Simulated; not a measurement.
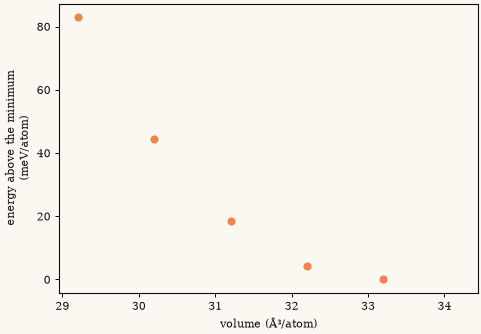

The plot gives the computed energy above the minimum against volume for BiTe, space group R-3m (No. 166).

Cell as given: a = 4.315 Å, b = 4.315 Å, c = 4.315 Å, α = 67.94°, β = 67.94°, γ = 67.94°; 2 atoms.

Calculation: third-order Birch-Murnaghan fit to density functional energies at scaled volumes of the given relaxed cell, shape and atoms relaxed at each volume (as far as symmetry leaves them free); energies count from the fitted minimum; plane waves with PAW datasets, Γ-centred k mesh. Level: r2SCAN, no spin polarisation.

- wave cutoff: 500 eV
- k mesh: 12×12×12
- occupations: Gaussian
- smearing width: 0.1 eV

The point at volume 34.189 Å³/atom is left out of the plot. What does the calculation give there?

```csv
volume (Å³/atom),energy above the minimum (meV/atom)
34.189,4.6
```

Run times: 6 of the runs behind this (inputs of 2 atoms) took 52 s to 3.2 min of wall time each (median 56 s), on one thread of Intel Xeon 6975P-C (Granite Rapids) or Intel Xeon at 2.5 GHz (Skylake/Cascade Lake). The hosts were shared, and the program was a development build.
